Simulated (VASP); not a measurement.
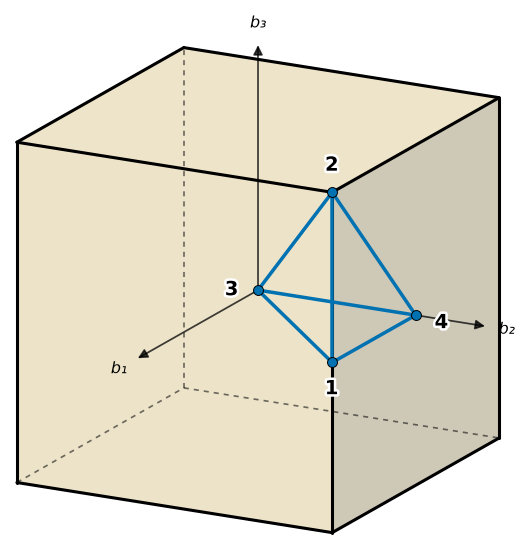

Crystal: ScF3, coordinates from a relaxation with VASP Kohn-Sham DFT of a periodic cell, optPBE-vdW, VASP PAW PBE potentials, recommended in VASP 6.6.1. The first Brillouin zone of a simple cubic lattice (cP; extended symbol cP2) is drawn with its special points numbered. Geometry calculated from the standardised cell; symmetry tolerance 0.002 Å.

a = 4.071 Å, b = 4.071 Å, c = 4.071 Å, α = 90.00°, β = 90.00°, γ = 90.00°.

Labels and path follow the convention of Hinuma et al. (2017), as computed by seekpath; the arrows show the directions of the reciprocal primitive vectors b₁, b₂, b₃, in which coordinates are given.

### Which special point is each number?

| no. | label | coordinates |
| --- | --- | --- |
| 1 | M | (1/2, 1/2, 0) |
| 2 | R | (1/2, 1/2, 1/2) |
| 3 | Γ | (0, 0, 0) |
| 4 | X | (0, 1/2, 0) |

Time and hardware: the optPBE-vdW cell relaxation behind this (4 atoms in its input) took 1.7 min of wall time on one MPI rank of Intel Xeon Platinum 8488C (Sapphire Rapids). Command: `mpirun -np 1 vasp_std > vasp.out`. The host was shared, so the time is rough.
